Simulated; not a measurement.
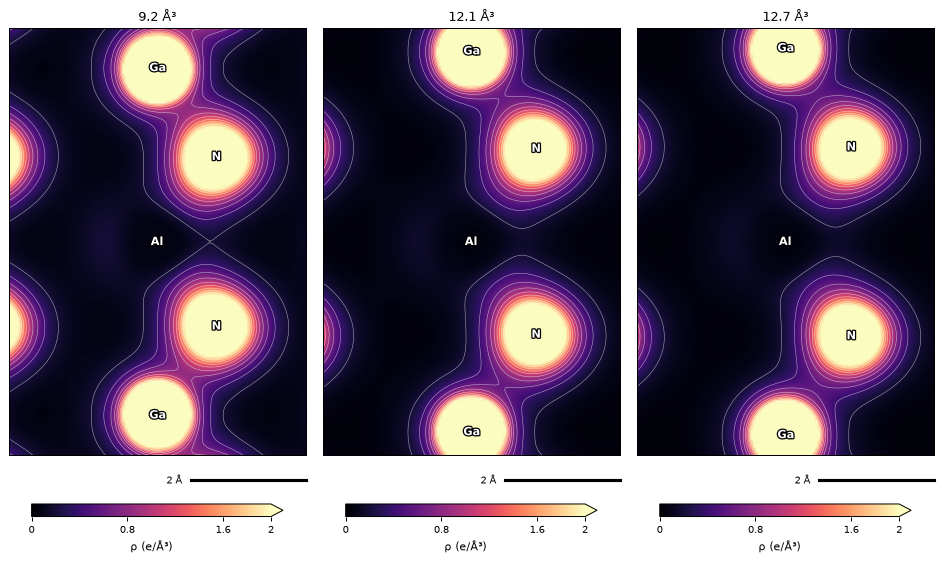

Al$_{3}$GaN$_{4}$. The valence charge density (pseudo) of cells scaled evenly to different volumes (given per atom above each panel), on the (011̄) plane of each (indices in the axes of the cell below), at one length scale and on one colour scale.

A structure from a database of computed crystals, not necessarily the ambient phase.

Computed with an electronic-structure code, DFT PBE, scalar-relativistic, plane waves, PAW.

Core electrons are frozen (PAW), and the valence fields are smoothed inside the atomic spheres.

The largest cell:

```yaml
crystal:
  lattice:
    - [4.47879, 0.00000, 0.00000]
    - [0.00000, 4.47879, 0.00000]
    - [0.00000, 0.00000, 5.05655]
  atoms:
    - { symbol: Al, position: [0.50000, 0.50000, 0.00000] }
    - { symbol: Al, position: [0.50000, 0.00000, 0.50000] }
    - { symbol: Al, position: [0.00000, 0.50000, 0.50000] }
    - { symbol: Ga, position: [0.00000, 0.00000, 0.00000] }
    - { symbol: N, position: [0.74405, 0.74405, 0.25595] }
    - { symbol: N, position: [0.74405, 0.25595, 0.74405] }
    - { symbol: N, position: [0.25595, 0.74405, 0.74405] }
    - { symbol: N, position: [0.25595, 0.25595, 0.25595] }
```

| volume (Å³/atom) | Al–N contact in the plane (Å) | ρ at its midpoint (e/Å³) | pressure (GPa) | gap on the mesh (eV) | 
| --- | --- | --- | --- | --- |
| 9.18 | 1.803 | 0.792 | 44.7 | 3.06 | 
| 10.35 | 1.876 | ? | ? | ? | 
| 12.10 | 1.977 | 0.599 | −16.1 | 2.17 | 
| 12.68 | 2.008 | 0.570 | −21.0 | 1.83 | 

### Estimate the missing row, and compare with the calculation.

Over the known rows ln ρ falls by 1.60 per Å of Al–N distance (a least-squares line), which gives 0.704 e/Å³ at 1.876 Å; the calculation gives 0.703 e/Å³. For the pressure, a straight line in volume between the neighbouring rows gives 20.3 GPa; the calculation gives 10.4, lower because pressure rises ever faster on compression. For the gap on the mesh, a straight line in volume between the neighbouring rows gives 2.70 eV; the calculation gives 3.04.

Timing: 4 timed runs behind this (PBE single point; inputs of 8 atoms) took 13 to 16 s of wall time each, on 2 threads of Intel Xeon at 2.5 GHz (Skylake/Cascade Lake). Launch command: `dft run input.yaml --threads 2 --pin off --max-ram 4096MiB --backend cpu --events-out ev --progress --plain --runs-dir out`. The hosts were shared, and the program was a development build.
